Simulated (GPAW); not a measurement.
System: Cd$_{2}$SeS, space group P3m1 (No. 156), 4 atoms in the cell. Cell and atoms are relaxed at each pressure; at 0 GPa, a = 4.207 Å, c = 6.860 Å (hexagonal axes). GPAW 26.7.0; PBEsol, PAW data sets generated in the run's folder for this functional, no spin polarisation, no spin-orbit coupling, 5×5×3 k mesh, 600 eV cutoff, Fermi-Dirac smearing of 0.05 eV.

At 0 GPa the lowest conduction level lies 0.67 eV (Γ) above the valence top at Γ.

**How does this level move from 0 GPa to 10 GPa?**

Γ rises by 0.23 eV. A straight line through the points has a slope of +23 at Γ (meV per GPa).

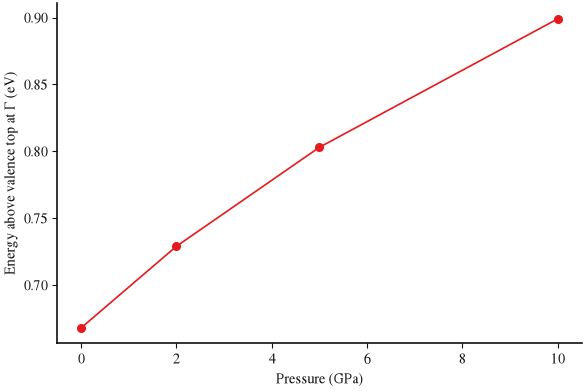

Lowest conduction level at Γ, counted from the valence-band top at Γ.

| pressure | Γ (eV) | volume (Å³/atom) |
| --- | --- | --- |
| 0 GPa | 0.67 | 26.29 |
| 2 GPa | 0.73 | 25.44 |
| 5 GPa | 0.80 | 24.42 |
| 10 GPa | 0.90 | 23.07 |

Later steps reuse the first step's grids. Spin-orbit coupling is left out, which matters for Se. LDA, GGA and most meta-GGA functionals understate gaps. The cell comes from a database of computed structures, and whether it is the stable form of this composition wasn't checked. The mesh misses K and H, where a smaller gap can lie.

Time and hardware: 4 timed runs behind this (PBEsol cell relaxation; inputs of 4 atoms) took 95 s to 2.2 min of wall time each, on one thread of Intel Xeon 6975P-C (Granite Rapids). The hosts were shared, so the times are rough.
